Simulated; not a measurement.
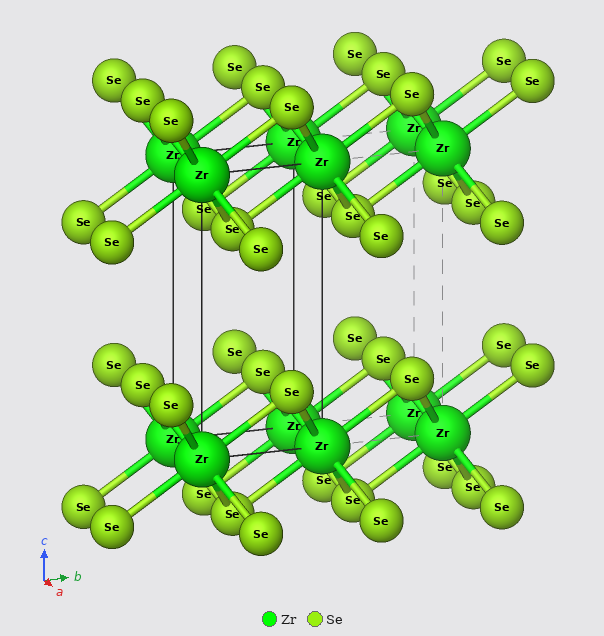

The image is a ball-and-stick drawing of a crystal, viewed slightly off an axis. The solid frame is a single conventional unit cell within a 1×2×1 block. Some atoms of the next cells are drawn as well.

ZrSe$_{2}$, space group P-3m1 (No. 164), a = 3.80 Å, b = 3.80 Å, c = 6.89 Å, α = 90.00°, β = 90.00°, γ = 120.00°.

Method used: unnamed code, DFT PBE, scalar-relativistic, plane waves, PAW. It ran with wavefunction cutoff 420 eV, Brillouin-zone sampling on a 12×12×6 mesh, no spin polarisation.

Question: How large a gap does the method give, if there is one?

Answer: A semiconductor at this level, with a gap of 0.41 eV on the k-mesh (the true edges may lie between mesh points, so the gap can be somewhat smaller).

Source of the structure: a structure as deposited in the Crystallography Open Database. A relaxation with DFT PBE, scalar-relativistic, plane waves, PAW gave the geometry drawn.

Cost: the PBE cell relaxation behind this (3 atoms in its input) took 45 s (wall time) on one thread of Intel Xeon 6975P-C (Granite Rapids), with a peak memory of 0.55 GiB. The host was shared, and the program was a development build.
